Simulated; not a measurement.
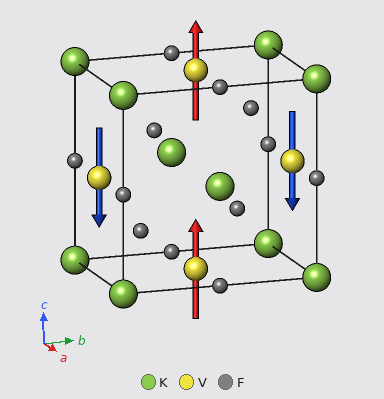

We look at a spheres-only model of the crystal slightly off an axis. The frame is the cell (the run's own, in a reduced setting); atoms at its boundary are shown with their periodic copies. Arrows are the site magnetic moments above 0.25 μB (those induced on non-metal atoms are left out); longer means larger, and red and blue are up and down (without spin-orbit coupling the axis itself is arbitrary).

This is the lowest state found for KVF3. Level of theory and settings: DFT, PAW plane waves, PBE+U, an energy cutoff of 420 eV, k-points about 0.27 Å⁻¹ apart, Fermi-Dirac smearing of 0.1 eV, U_eff = 6.06 eV on V d, collinear spins.

**Read the magnetic state from the picture.**

Antiferromagnetic (within this cell). Site moments: 1 V +2.3 μB and 1 V −2.3 μB. The net spin moment of the whole cell is 0.0 μB.

The structure comes from a structure as deposited in the Crystallography Open Database, scaled to 103.7 % of the listed volume. It is drawn as it came out of a relaxation with DFT, PAW plane waves, PBE+U.

Time and hardware: the run behind this (10 atoms in its input) took 22 min (wall time) on 2 threads of Arm Neoverse V1, with a peak memory of 0.95 GiB. The command was `dft run input.yaml --threads 2 --pin off --max-ram 4096MiB --backend cpu --events-out ev --progress --plain --runs-dir out`. The host was shared, and the program was a development build.
